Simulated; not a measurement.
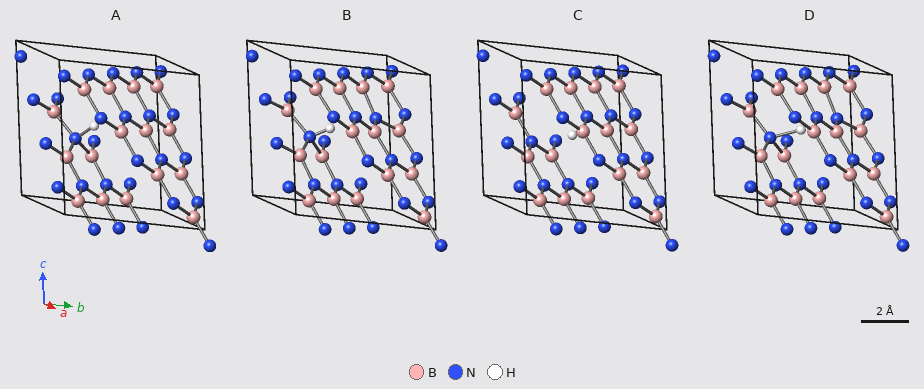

4 geometries from one relaxation of a defect cell of composition B16HN16 (cell charge +1), in shuffled order. Style: ball-and-stick. Shown: the cell of the calculation (origin shifted), slightly off an axis.

Case: H interstitial, charge +1, atoms relaxed.

These are results of DFT PBE+D3(BJ), scalar-relativistic, plane waves, PAW, not measurements. Settings: plane-wave cutoff 420 eV; k-point mesh 2 × 2 × 2; occupations gaussian; smearing width 0.02 eV; mesh shifted by (0.5, 0.5, 0.5); no spin polarisation; atoms relaxed in a fixed cell; force threshold 0.02 eV/Å; at most 60 steps.

> Put them in the order of the run, from the start to the converged end.

C, D, B, A. They are steps 0, 2, 4, 8, at +2.119 eV per cell of the calculation, +0.905 eV per cell of the calculation, +0.526 eV per cell of the calculation relative to the last. After 8 geometry steps the energy has fallen by 2.119 eV per cell of the calculation. Largest force component: 1.6 eV/Å at the start, 0.0046 eV/Å at the end. The largest move is that of the H atom, 0.80 Å along [−1 −2 1]. By element the largest moves are H 0.80 Å, N 0.30 Å, B 0.09 Å. The lattice vectors keep their values. Some distances before and after: H–N 1.847 → 1.047 Å, B–N 1.447 → 1.529 Å, B–N 1.447 → 1.420 Å, B–N 1.447 → 1.441 Å. New near contacts form: H–N (1.85 → 1.05 Å). Bond angles that change, for instance: N–B–N 120.0° → 123.9°, B–N–B 120.0° → 117.3°, N–B–N 120.0° → 117.9°.

Limits of the set-up: the periodic images lie only 6.7 Å apart, so the values are limited by the cell's size; the cell is charged, on a uniform background, and energies carry no finite-size correction.

Timing: a run of the PBE+D3(BJ) relaxation behind this (33 atoms in its input) needed 12 s on 4 threads of AMD EPYC 9R45 (Zen 5), with a peak memory of 0.87 GiB. The command was `dft run input.yaml --threads 4 --pin off --max-ram 8192MiB --backend cpu --events-out ev --progress --plain --runs-dir out`. The host was shared with other jobs. The program was a development build.
